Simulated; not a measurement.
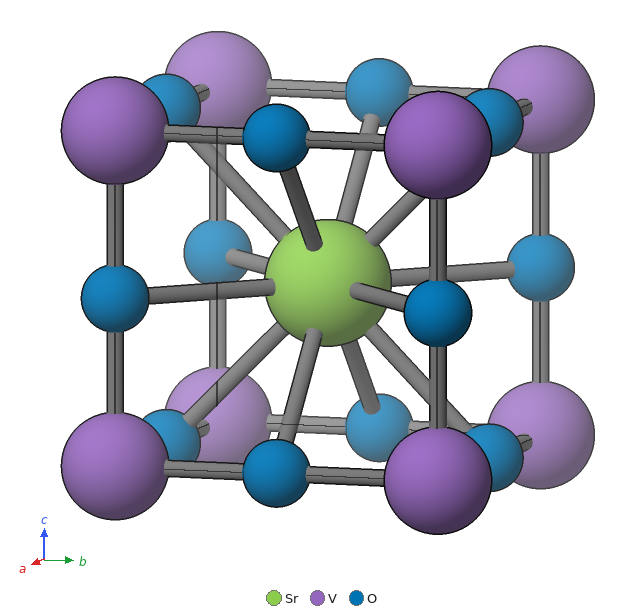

View slightly off an axis, drawn as a ball-and-stick model. One conventional unit cell is outlined, and atoms on its boundary appear in each equivalent place.

### Read off the composition.

SrVO$_{3}$. The cell holds 1 Sr, 1 V, 3 O, counting shared atoms by their share.

### What kind of lattice is this?

Primitive cubic.

### Which of the 230 space groups is it?

Pm-3m (No. 221), with Sr on 1b, V on 1a and O on 3d.

### Describe the bonded network.

The bonds build a three-dimensional framework.

The model was built from a structure as deposited in the Crystallography Open Database. Earlier steps of the study, as a rule a relaxation of our own, may have changed the cell and positions, so they can lie some per cent off the listed ones. The program was used for an electronic-structure calculation on it.

Run time: a run of the PBE single point behind this (5 atoms in its input) took 8.1 s (wall time) on one thread of Intel Xeon Platinum 8175M (Skylake/Cascade Lake), with a peak memory of 0.4 GiB. The host was shared, and the program was a development build.
